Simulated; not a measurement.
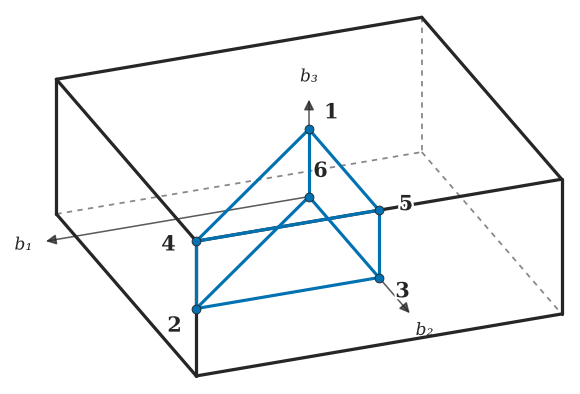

Crystal: ZrGeTe, coordinates from a relaxation at fixed volume with DFT PBE, scalar-relativistic, plane waves, PAW. The first Brillouin zone of a primitive tetragonal lattice (tP; extended symbol tP1) is drawn with its special points numbered. Geometry calculated from the standardised cell; symmetry tolerance 0.002 Å.

a = 3.785 Å, b = 3.785 Å, c = 9.855 Å, α = 90.00°, β = 90.00°, γ = 90.00°.

Labels and path follow the convention of Hinuma et al. (2017), as computed by seekpath; the arrows show the directions of the reciprocal primitive vectors b₁, b₂, b₃, in which coordinates are given.

Question: Give the label and coordinates of each numbered point.

Answer:
```json
{"no.": "1", "label": "Z", "coordinates": "(0, 0, 1/2)"}
{"no.": "2", "label": "M", "coordinates": "(1/2, 1/2, 0)"}
{"no.": "3", "label": "X", "coordinates": "(0, 1/2, 0)"}
{"no.": "4", "label": "A", "coordinates": "(1/2, 1/2, 1/2)"}
{"no.": "5", "label": "R", "coordinates": "(0, 1/2, 1/2)"}
{"no.": "6", "label": "Γ", "coordinates": "(0, 0, 0)"}
```

Timing: the PBE fixed-volume relaxation behind this (6 atoms in its input) needed 4.4 min of wall time on one thread of Arm Neoverse V1. The command was `dft run input.yaml --threads 1 --pin off --max-ram 2560MiB --backend cpu --events-out ev --progress --plain --runs-dir out`. The host was shared, so the time is rough. The program was a development build.
